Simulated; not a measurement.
**Ti: a failed or faulty run and its cure**

System: Ti (2 atoms in the cell).
Method of run A: DFT, pbe96, plane waves, PAW, PAW set soft_1.

The structure derives from an entry of the Crystallography Open Database. Text and figures count atoms from 1; the logs count them from 0 in places.

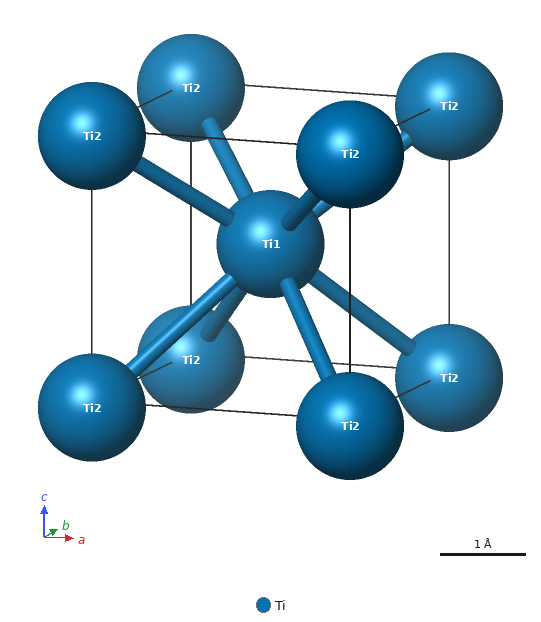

Fig. 1: The structure as given in the input (ball-and-stick view of the cell of the calculation, set on other vectors, seen slightly off an axis; atoms are numbered from 1 in the order of the input). An atom can appear more than once, as a periodic image. Near neighbours in the periodic cell (some may lie outside the picture): Ti has 8 Ti at 2.73 to 2.91 Å.

Input, run A:
```yaml
crystal:
  lattice:
    - [0.0, -3.2552372153, 0.0]
    - [-3.2552372153, 0.0, 0.0]
    - [0.0, 0.0, -3.2552372153]
  atoms:
    - { symbol: Ti, position: [0.5, 0.5237156296, 0.5] }
    - { symbol: Ti, position: [0.0, -0.0237156296, 0.0] }
basis:
  ecutwfc: 520.0
kpoints:
  mp_grid: { grid: [14, 14, 14] }
hamiltonian:
  xc: pbe96
  pseudopotentials: { kind: paw, paw: { folder: soft_1 } }
scf:
  occupations: { method: gaussian, width: 0.15 }
  max_iter: 80
output:
  forces: true
  eigenvalues: true
  stress: true
```

Launched with:
```bash
dft run input.yaml --threads 2 --pin off --max-ram 4096MiB --backend cpu --events-out ev --progress --plain --runs-dir out
```

Hardware: 2 threads of Arm Neoverse N1, 98 GiB of memory available, shared host.

Output (run A):
```
Error: YAML parse error: error: line 14 column 7: hamiltonian.xc: unknown variant `pbe96`, expected one of `lda`, `lda-pw`, `pw92`, `pbe`, `pbesol`, `rpbe`, `revpbe`, `blyp`, `pbe0`, `revpbe0`, `b3lyp`, `b3lyp5`, `hse06`, `wpbeh`, `hiss`, `lc_wpbe`, `cam_b3lyp`, `hf`, `r2scan`, `r2scanh`, `r2scan0`, `r2scan50`
  --> <input>:14:7
   |
12 |   mp_grid: { grid: [14, 14, 14] }
13 | hamiltonian:
14 |   xc: pbe96
   |       ^ hamiltonian.xc: unknown variant `pbe96`, expected one of `lda`, `lda-pw`, `pw92`, `pbe`, `pbesol`, `rpbe`, `revpbe`, `blyp`, `pbe0`, `revpbe0`, `b3lyp`, `b3lyp5`, `hse06`, `wpbeh`, `hiss`, `lc_wpbe`, `cam_b3lyp`, `hf`, `r2scan`, `r2scanh`, `r2scan0`, `r2scan50`
15 |   pseudopotentials: { kind: paw, paw: { folder: soft_1 } }
16 | scf:
   |
```

Diagnose this run and give a change of the input that cures it.

Answer. A setting was made wrong on purpose: an unknown functional (`hamiltonian.xc`). The program refused the input: “YAML parse error: error: line 14 column 7: hamiltonian.xc: unknown variant `pbe96`, expected one of `lda`, `lda-pw`, `pw92`, `pbe`, `pbesol`, `rpbe`, `revpbe`, `blyp`, `pbe0`, `revpbe0`, `b3lyp`, `b3lyp5`, `hse06`, `wpbeh`, `hiss`, `lc_wpbe`, `cam_b3lyp`, `hf`, `r2scan`, `r2scanh`, `r2scan0`, `r2scan50` --> …”

A run of the same system that converges differs from this input as follows (lines with − go, lines with + come):
```diff
-  xc: pbe96
+  xc: pbe
-  max_iter: 80
```

Output, shortened to warnings, some set-up lines, iterations and results (run B):
```
Basis set: ecut = 520 eV, 925 PW (Γ), exchange–correlation on 50×50×50 points (8 copies of the dense FFT grid, shifted against one another)
Symmetry: 16 space group operations
k-points: 288 of 2744
Initial density: superposition of atomic densities (chi_scale 0.1, normalization cell)
[...]
SCF iter   1: F=—  HF=-4999.434416 eV  |F-HF|=—  |Δ(HF+E_count)|=         —  Δρ=5.37e-2  dr2=1.09e0  ethr=3.10e-3  ⟨swp⟩=3.3  Hψ=17920  notcnv=0
SCF iter   2: F=—  HF=-4999.193489 eV  |F-HF|=—  |Δ(HF+E_count)|=   2.41e-1  Δρ=2.89e-2  dr2=3.39e-1  ethr=3.10e-3  ⟨swp⟩=2.0  Hψ=7899  notcnv=0  defer=35
SCF iter   3: F=—  HF=-4999.092748 eV  |F-HF|=—  |Δ(HF+E_count)|=   1.01e-1  Δρ=1.95e-3  dr2=1.73e-3  ethr=1.41e-3  ⟨swp⟩=2.4  Hψ=7502  notcnv=0  defer=35
SCF iter   4: F=—  HF=-4999.092918 eV  |F-HF|=—  |Δ(HF+E_count)|=   1.70e-4  Δρ=1.10e-3  dr2=7.70e-4  ethr=7.20e-6  ⟨swp⟩=2.0  Hψ=7440  notcnv=0  defer=35
SCF iter   5: F=—  HF=-4999.092686 eV  |F-HF|=—  |Δ(HF+E_count)|=   2.32e-4  Δρ=1.66e-4  dr2=2.96e-6  ethr=3.21e-6  ⟨swp⟩=2.1  Hψ=6844  notcnv=0  defer=35
SCF iter   6: F=—  HF=-4999.092693 eV  |F-HF|=—  |Δ(HF+E_count)|=   7.32e-6  Δρ=3.00e-5  dr2=1.83e-7  ethr=1.23e-8  ⟨swp⟩=2.6  Hψ=8022  notcnv=0  defer=34
SCF iter   7: F=-4999.092693 eV  HF=-4999.092693 eV  |F-HF|=3.89e-9  |Δ(HF+E_count)|=   7.69e-8  Δρ=4.42e-6  dr2=5.06e-9  ethr=4.17e-10  ⟨swp⟩=4.7  Hψ=15547  notcnv=0
SCF 1 converged in 7 iterations: F = -4999.092693 eV  dr2 = 5.06e-9
SCF converged after 7 iterations
Free energy (F): -4999.092693 eV
Harris-Foulkes:  -4999.092693 eV  (|F-HF|=3.89e-9)
Internal energy: -4999.042592 eV  (E = F + TS)
E sigma→0 (E₀):  -4999.067642 eV
Entropy (-TS):   -0.050101 eV (-25.050 meV/atom)
Fermi energy:    13.136470 eV
--- Per-component energies (eV) ---
  E_band       = -312.656872
  E_kinetic    = 563.556074
  E_local      = -1745.529727  (includes V_loc(G=0)·N_el)
  E_nonlocal   = 121.688281
  E_hartree    = 693.616547
  E_xc         = -232.375135
  E_vxc        = -290.994718  (∫ρ·V_xc dr)
  E_paw        = -2084.829780  (= ΣΔE_a)
  E_vpaw       = -348.608148  (= ΣTr[D̂ρ^β])
  E_aug_tail   = -0.000055  (compensation charges beyond the density's cutoff)
  E_ewald      = -2315.168797
  E_smearing   = -0.050101  (= −TS)
  E_closure    = -0.000000  (closes the sum)
  Σ components = -4999.092693   (vs F -4999.092693, Δ=0.00e0)
--- Forces (eV/Å), atoms counted from 1 ---
  atom   1  Ti     0.68468292     0.00000000     0.00000000
  atom   2  Ti    -0.68468292    -0.00000000     0.00000000
  max |Σ_I F_I| component: 0.00e0 eV/Å
--- Stress (GPa, compression-positive) ---
        0.438252       0.000000       0.000000
        0.000000       0.843376       0.000000
        0.000000       0.000000       0.843376
  P = ⅓ Tr σ = 0.7083 GPa (7.083 kbar)
```

The two runs side by side:

| quantity | run A | run B |
| --- | --- | --- |
| outcome | refused | converged |
| free energy per atom (eV) | – | −2499.5463 |
| gap on the mesh (eV) | – | 0.00 |
| pressure (GPa) | – | 0.71 |
| volume per atom (Å³) | – | 17.25 |
| largest force (eV/Å) | – | 0.685 |
| SCF iterations | – | 7 |
| irreducible k-points | – | 288 |
| plane waves at Γ | – | 925 |
